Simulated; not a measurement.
## Electronic structure of CdH₂O₂ in real space

The calculation's input:

```
crystal:
  lattice:
    - [3.5019706953, 0.0, 0.0]
    - [-1.7509853477, 3.0327955854, 0.0]
    - [0.0, 0.0, 4.5691751487]
  atoms:
    - { symbol: Cd, position: [0.0, 0.0, 0.0] }
    - { symbol: H, position: [0.6666666667, 0.3333333333, 0.5468707618] }
    - { symbol: H, position: [0.3333333333, 0.6666666667, 0.4531292382] }
    - { symbol: O, position: [0.6666666667, 0.3333333333, 0.7582064997] }
    - { symbol: O, position: [0.3333333333, 0.6666666667, 0.2417935003] }
kpoints:
  mp_grid: { grid: [6, 6, 4] }
  band_path:
    path:
      - [0.0, 0.0, 0.0]
      - [0.5, 0.0, 0.0]
      - [0.3333333333, 0.3333333333, 0.0]
      - [0.0, 0.0, 0.5]
      - [0.5, 0.0, 0.5]
      - [0.3333333333, 0.3333333333, 0.5]
      - [0.0, 0.5, 0.0]
    npoints: 1
hamiltonian:
  xc: pbe0
scf:
  occupations: { method: fixed }
  n_extra_bands: 5
output:
  forces: true
  stress: true
  eigenvalues: true
  write_density: true
  write_potential: true
  elf: true
  volumetric_format: npy
```

Command:

```sh
dft run input.yaml --threads 4 --pin off --max-ram 5529MiB --backend cpu --events-out ev --progress --plain --runs-dir out
```

Below, planes, directions and counts refer to the conventional cell (a = 3.50 Å, b = 3.50 Å, c = 4.57 Å, α = 90.00°, β = 90.00°, γ = 120.00°).

Space group P-3m1; a cell that goes back to a database of computed crystals (as listed there, or changed since), not necessarily the ambient phase; started from the database structure prototype, which need not be the ambient phase.

Method: DFT, PBE0, plane waves, PAW.

In a PAW calculation such maps are meaningful between the atoms, not at the nuclei.

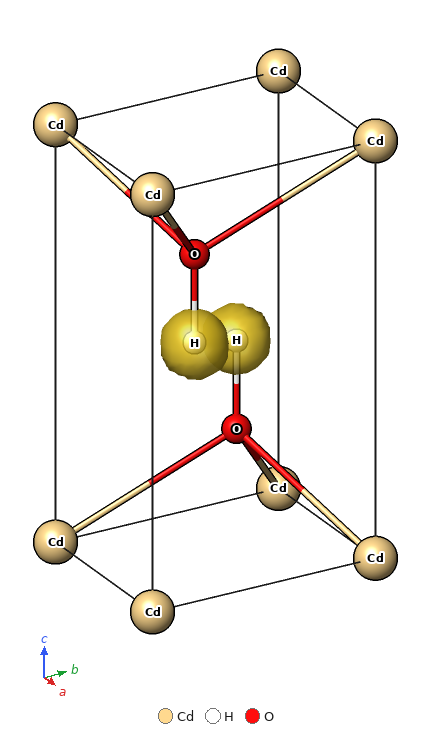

Figure 1. Isosurface of the ELF at 0.9 (yellow), seen slightly off an axis. Core shells and regions of very low density are left out. Sticks mark near contacts.

**Where are the electrons localised?**

At this value the surface marks out two regions around hydrogen nuclei, counted in one cell of 5 atoms. Regions shared between cells count once.


O–H (0.97 Å): the ELF climbs to about 1 towards the hydrogen, as it does in any bond to H (an ordinary covalent bond to hydrogen). Cd–O (2.30 Å): the ELF peaks at about 0.85 in the valence shell of O, 0.6 Å from its nucleus, and drops to about 0.10 between the two atoms; no localised pair shows between them.

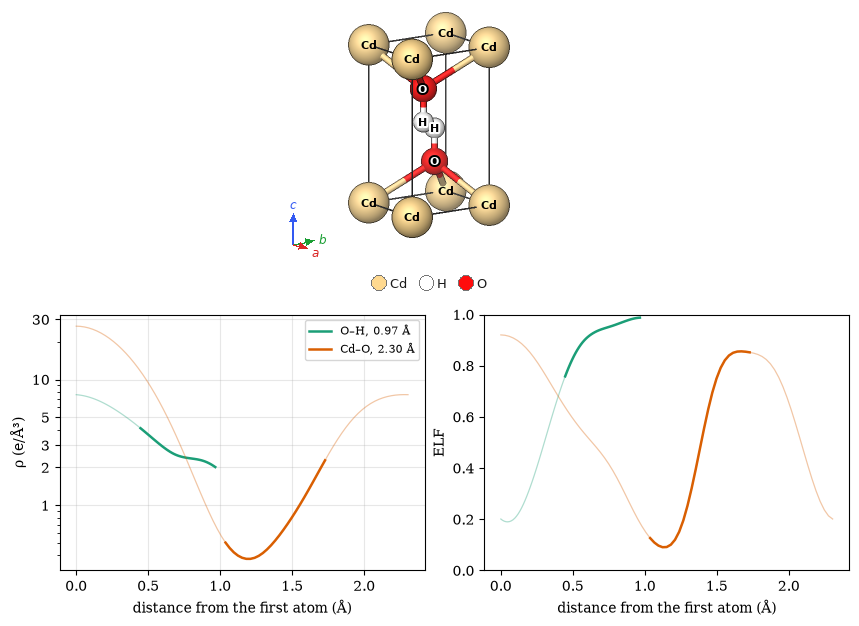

Figure 2. Valence electron density and ELF along straight lines between neighbouring atoms. Thin, pale parts lie inside the atomic spheres. The structure is drawn too.

**What can be read from the curves?**

O–H (0.97 Å): the density is about 3.8 e/Å³ at the midpoint; the ELF climbs to about 1 towards the hydrogen; an ordinary covalent bond to hydrogen.
Cd–O (2.30 Å): the density is about 0.38 e/Å³ at the midpoint; the ELF peaks at about 0.85 in the valence shell of O, 0.6 Å from its nucleus, and drops to about 0.10 between the two atoms: no shared electron pair shows on this line.

**Does the calculation make it a metal, or give it a gap?**

It is gapped, with a Kohn–Sham gap of 4.1 eV on the k-point mesh (the band edges may lie off the mesh, which would make the gap smaller).

The PBE0 single point behind this (5 atoms in its input) took 49 s of wall time on 4 threads of Arm Neoverse N1, with a peak memory of 1.3 GiB. The host was shared with other jobs. The program was a development build.
